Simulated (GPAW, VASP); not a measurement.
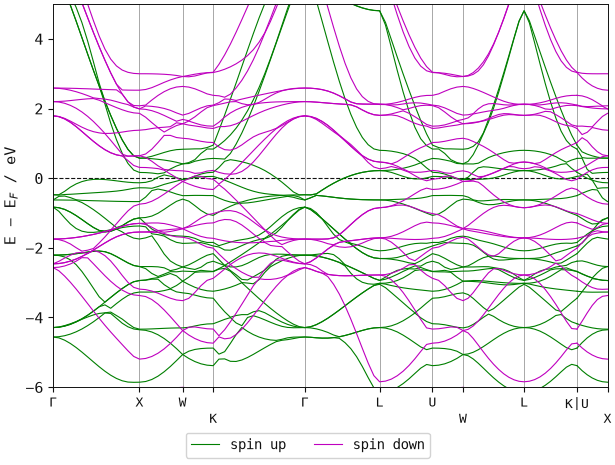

Band structure. Energies are counted from the Fermi level.

Q: Which of these calculations gave it?
A. Mn3Al, space group Fm-3m (No. 225), 4 atoms in the primitive cell (cubic a = 5.716 Å); PBEsol+U
B. TlI, space group P4/mmm, 2 atoms in the cell (a = 4.240 Å, c = 4.115 Å (tetragonal axes)); PBEsol
C. Li2S, space group I4/mmm (No. 139), 3 atoms in the primitive cell (a = 4.023 Å, c = 5.461 Å (tetragonal axes)); PBEsol
D. zincblende ZnS, space group F-43m (No. 216), 2 atoms in the primitive cell (cubic a = 5.302 Å); LDA

A: A. A metal: 2 spin-up and 1 spin-down bands cross the Fermi level along this path. At Γ the nearest levels lie 0.48 eV below and 1.79 eV above the Fermi level. A face-centred cubic lattice: the path Γ–X–W–K–Γ–L–U–W–L–K|U–X runs through the special points of its Brillouin zone.

Computed with GPAW 26.7.0: PBEsol, Mn d U = 1 eV, PAW data sets generated in the run's folder for this functional, collinear spin, ferromagnetic start, no spin-orbit coupling, 7×7×7 k mesh, 600 eV cutoff, Fermi-Dirac smearing of 0.05 eV.

The run ends ferromagnetic, with 5.84 μB a cell. The magnetic state is the one that this start led to; another may lie lower. The k mesh is thin for a metal, so its Fermi level is uncertain. The cell is at 11 GPa in this functional. The cell comes from a database of computed structures, and whether it is the stable form of this composition wasn't checked. Bands are joined in order of energy, so crossings between the computed points show as kinks or gaps.

Wall times: PBEsol band structure in GPAW (2 runs, 2 to 3 atoms), 32 to 45 s each on one thread; PBEsol+U band structure in GPAW (4 atoms), 5.1 min on one thread. They ran on various Arm Neoverse and Intel Xeon processors. The times give a sense of scale, and aren't a controlled comparison. The hosts were shared with other jobs, which can slow a run.
